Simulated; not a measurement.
Ru: several calculations on one system

### Relaxation

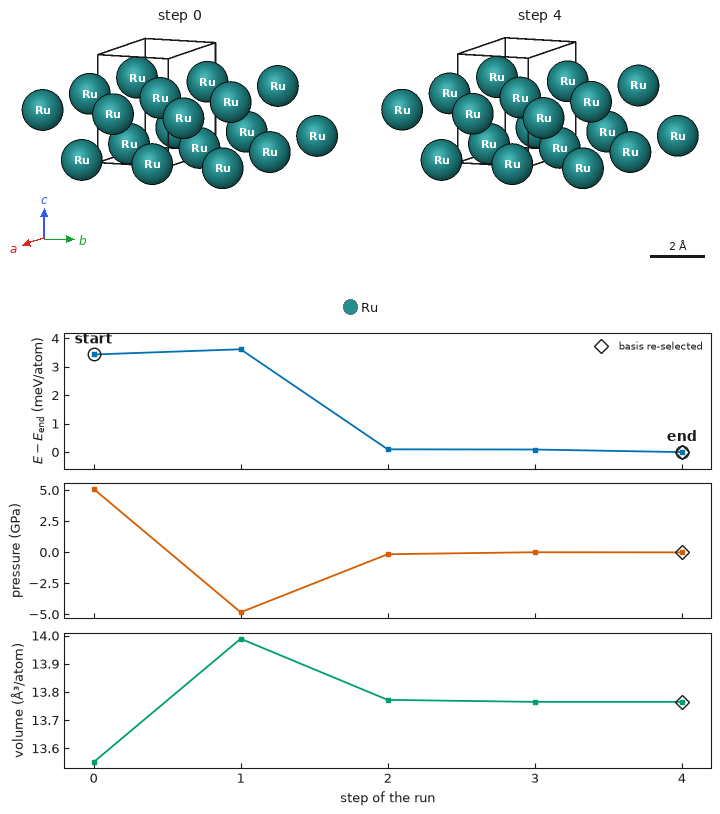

First and last geometry of a relaxation of a crystal of Ru (set up in P6_3/mmc), with the history of the run. The picture is a spheres-only view of the cell of the calculation, repeated 3 × 3 × 1 with one cell outlined, seen from a free direction.

Computed with DFT PBE, scalar-relativistic, plane waves, PAW.

Input file:
```yaml
crystal:
  lattice:
    - [2.70782634, 0.0, 0.0]
    - [-1.35391317, 2.3450464, 0.0]
    - [0.0, 0.0, 4.26810178]
  atoms:
    - { symbol: Ru, position: [0.33333333, 0.66666667, 0.25] }
    - { symbol: Ru, position: [0.66666667, 0.33333333, 0.75] }
basis:
  ecutwfc: 420
kpoints:
  mp_grid: { grid: [18, 18, 10] }
hamiltonian:
  xc: pbe
scf:
  occupations: { method: gaussian, width: 0.1 }
output:
  forces: true
  stress: true
  eigenvalues: true
  write_density: true
  write_potential: true
  elf: true
  volumetric_format: npy
relax:
  adjacent_minimum: "off"
  f_tol: 0.005
  max_steps: 80
  cell: { stress_tol: 0.05 }
```

Run as
```bash
dft run input.yaml --threads 4 --pin off --max-ram 8192MiB --backend cpu --events-out ev --progress --plain --runs-dir out
```

> What do the curves and the structures tell?

It converged. No atom moves by more than 0.005 Å relative to the cell. Cell: a = b 2.708 → 2.720 Å (+0.4 %), c 4.268 → 4.297 Å (+0.7 %). Volume +1.6 %. Near-neighbour distances that change, for instance: Ru1–Ru2 2.645 → 2.661 Å, Ru1–Ru1 2.708 → 2.720 Å. The space group stays P6_3/mmc (No. 194). The energy falls by 3.4 meV per atom in 3 accepted moves (4 points after the start). All forces vanish by symmetry, so only the cell relaxes. The pressure goes from 5.11 to −0.01 GPa. The SCF was repeated once at an unchanged geometry on a basis and grid sized afresh for the cell, which shifted the energy by 0.1 meV per atom at most.

### Relaxation

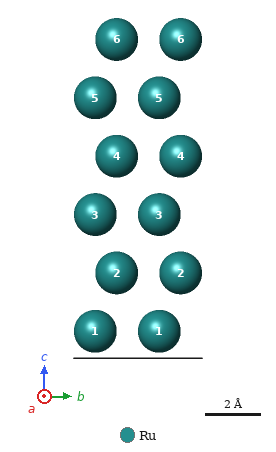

Starting structure of a slab of composition Ru (cut from the P6_3/mmc phase). Style: spheres-only. Shown: the 3 × 2 repeat of the cell, outlined in the plane, without the vacuum, along the a axis.

Case: (0 0 1) slab, atoms relaxed. The slab is the (0 0 1) face of Ru.

Method: DFT PBE, scalar-relativistic, plane waves, PAW.

Input
```yaml
crystal:
  lattice:
    - [2.7199966806, 0.0, 0.0]
    - [-1.3599983403, 2.3555862236, 0.0]
    - [0.0, 0.0, 25.7419270485]
  atoms:
    - { symbol: Ru, position: [0.6666666667, 0.3333333333, 0.2913534789] }
    - { symbol: Ru, position: [0.3333333333, 0.6666666667, 0.3748120874] }
    - { symbol: Ru, position: [0.6666666667, 0.3333333333, 0.4582706958] }
    - { symbol: Ru, position: [0.3333333333, 0.6666666667, 0.5417293042] }
    - { symbol: Ru, position: [0.6666666667, 0.3333333333, 0.6251879126] }
    - { symbol: Ru, position: [0.3333333333, 0.6666666667, 0.7086465211] }
basis:
  ecutwfc: 420
kpoints:
  mp_grid: { grid: [15, 15, 1] }
hamiltonian:
  xc: pbe
scf:
  occupations: { method: gaussian, width: 0.1 }
output:
  forces: true
  eigenvalues: true
  write_density: true
  write_potential: true
  elf: true
  volumetric_format: npy
relax:
  adjacent_minimum: "off"
  f_tol: 0.02
  max_steps: 60
efield:
  axis: 3
  dipole_correction: true
  ramp_width: 0.04
```

Run as
```bash
dft run input.yaml --threads 4 --pin off --max-ram 8192MiB --backend cpu --events-out ev --progress --plain --runs-dir out
```

Question: Predict the outcome.

Answer: Over 3 geometry steps the energy falls by 77.3 meV per cell of the calculation. Largest force component: 0.79 eV/Å at the start, 0.006 eV/Å at the end. The largest moves relative to the structure's centre, 0.076 Å, are those of Ru1 and Ru6. Ru6 goes along the normal (−c). The cell doesn't change. Near-neighbour distances that change, for instance: Ru1–Ru2 2.661 → 2.591 Å, Ru3–Ru4 2.661 → 2.687 Å. The run took 38 s on 4 threads of Arm Neoverse V1, on a shared host, peak memory 0.59 GiB.

The end point in the same view:

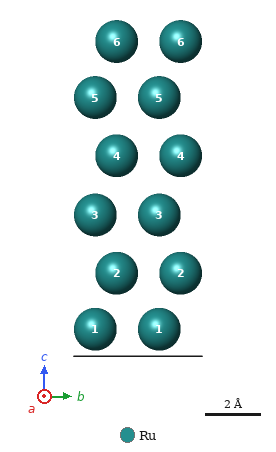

### A change

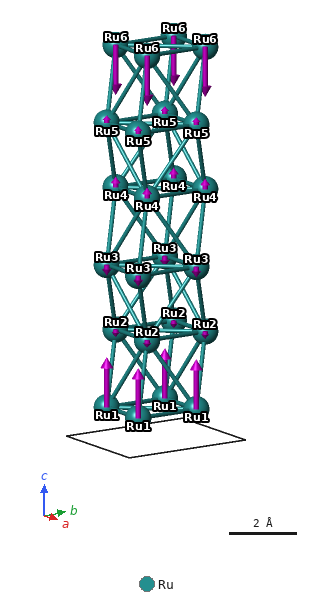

A (0 0 1) slab of Ru as cut from the relaxed bulk. The purple arrows show how the atoms are displaced, magnified 20 times. Style: ball-and-stick. Shown: the 2 × 2 repeat of the cell, outlined in the plane, without the vacuum, slightly off an axis.

Method: DFT PBE, scalar-relativistic, plane waves, PAW. (plane-wave cutoff 420 eV; occupations gaussian; smearing width 0.1 eV; no spin polarisation) The k-mesh is chosen for each cell (15×15×8, 15×15×1).

What was done to the structure, and with what result?

The atoms of the slab are relaxed at the bulk's in-plane cell. The surface energy (mean of the two faces) falls from 2.72 to 2.62 J/m². The top spacing, between the Ru and Ru planes, goes from 2.15 to 2.06 Å (−4.0 %), the bottom one (Ru to Ru) from 2.15 to 2.06 Å (−4.0 %). The cell stays as it was. The largest moves relative to the structure's centre, 0.076 Å, are those of Ru1 and Ru6. Ru6 goes along the normal (−c). Among the bonded contacts that change: Ru–Ru 2.661 → 2.591 to 2.687 Å.
